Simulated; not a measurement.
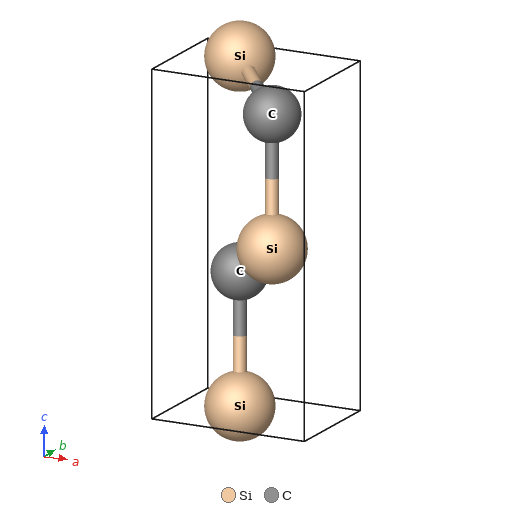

System: SiC, space group P6_3mc (No. 186). The picture shows the cell.

Input file:
```
crystal:
  lattice:
    - [3.076, 0.0, 0.0]
    - [-1.538, 2.663894142, 0.0]
    - [0.0, 0.0, 5.048]
  atoms:
    - { symbol: Si, position: [0.6666666667, 0.3333333333, 0.5] }
    - { symbol: Si, position: [0.3333333333, 0.6666666667, 0.0] }
    - { symbol: C, position: [0.6666666667, 0.3333333333, 0.885] }
    - { symbol: C, position: [0.3333333333, 0.6666666667, 0.385] }
hamiltonian:
  xc: lda
  pseudopotentials: { kind: paw }
kpoints:
  mp_grid: { grid: [7, 7, 4] }
scf:
  occupations: { method: fixed }
output:
  forces: true
  stress: true
elastic:
  mode: relaxed_ion
  stencil: two_point
```

Command:
```bash
dft run input.yaml --threads 2 --pin off --max-ram 5632MiB --backend cpu --events-out ev --progress --plain --runs-dir out
```

Calculation: plane-wave DFT, no spin polarisation; elastic constants in Voigt order on the axes of the given cell. Level: LDA.

- k mesh: 7×7×4
- occupations: fixed
- potentials: built-in PAW
- wave cutoff: 420 eV
- density cutoff: 1680 eV
- program settings: xc grid level 1

Describe the result: the Young's modulus as a function of direction in the xy, xz and yz planes.

Over all directions E runs from 391 to 530 GPa, a ratio of 1.36. E is 477 GPa along x, 477 GPa along y and 530 GPa along z, and 396 GPa along the body diagonal x + y + z. The Hill averages are K = 214 GPa and G = 188 GPa; K/G = 1.14.

Stiffness matrix C (GPa), Voigt order:
|  | xx | yy | zz | yz | xz | xy |
| --- | --- | --- | --- | --- | --- | --- |
| xx | 499.2 | 99.8 | 47.5 | 0.0 | 0.0 | 0.0 |
| yy | 99.8 | 499.2 | 47.5 | 0.0 | 0.0 | 0.0 |
| zz | 47.5 | 47.5 | 538.0 | 0.0 | 0.0 | 0.0 |
| yz | 0.0 | 0.0 | 0.0 | 153.1 | 0.0 | 0.0 |
| xz | 0.0 | 0.0 | 0.0 | 0.0 | 153.1 | 0.0 |
| xy | 0.0 | 0.0 | 0.0 | 0.0 | 0.0 | 199.7 |

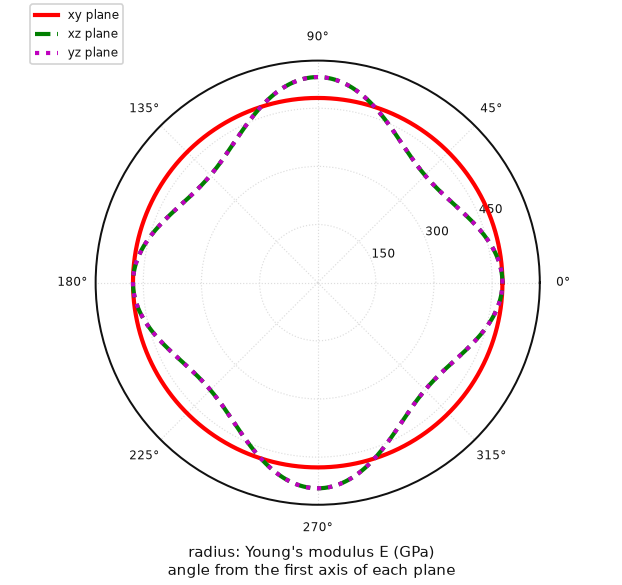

Caveats: cell stressed by over 3 GPa.

Time and hardware: the LDA elastic-constant run behind this (4 atoms in its input) took 51 s on 2 threads of Intel Xeon at 2.5 GHz (Skylake/Cascade Lake), with a peak memory of 0.37 GiB. The host was shared, and the program was a development build.
